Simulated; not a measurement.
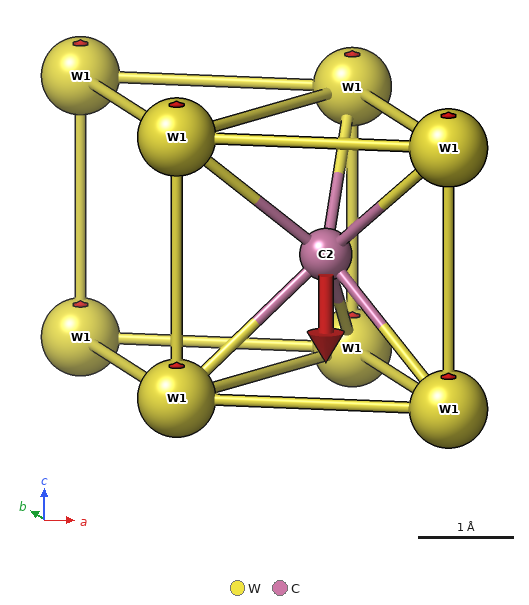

Normal modes of a crystal of WC relaxed at 8 GPa, space group P-6m2 (No. 187), at the zone centre. The optical levels lie at 592, 623 (×2) cm⁻¹. One mode is drawn. The red arrows are the displacements of the atoms (eigenvector over the root of the mass), of arbitrary overall length and sign. The picture is a ball-and-stick view of the cell of the calculation, seen slightly off an axis.

These are results of DFT PBE, scalar-relativistic, plane waves, PAW, not measurements. Set-up: plane-wave cutoff 420 eV; k-point mesh 18 × 18 × 14; occupations fermi dirac; smearing width 0.15 eV; target pressure 8 GPa; no spin polarisation.

The frequencies depend somewhat on the k-mesh and the smearing.

> Which of these frequencies is the drawn mode's?

The level at 592 cm⁻¹. This is the A₂″ mode, the lowest optical level, infrared-active by symmetry. The C sublattice moves against the W sublattice, along c; the kinetic energy is shared as C 94 %, W 6 %. In this calculation the crystal has no gap, so free carriers would screen its infrared response.

The PBE phonon run behind this needed 1.7 min (wall time) on one thread of AMD EPYC 7R43 (Zen 3), with a peak memory of 0.87 GiB. Command: `dft run input.yaml --threads 1 --pin off --max-ram 3072MiB --backend cpu --events-out ev --progress --plain --runs-dir out`. The host was shared with other jobs. The program was a development build.
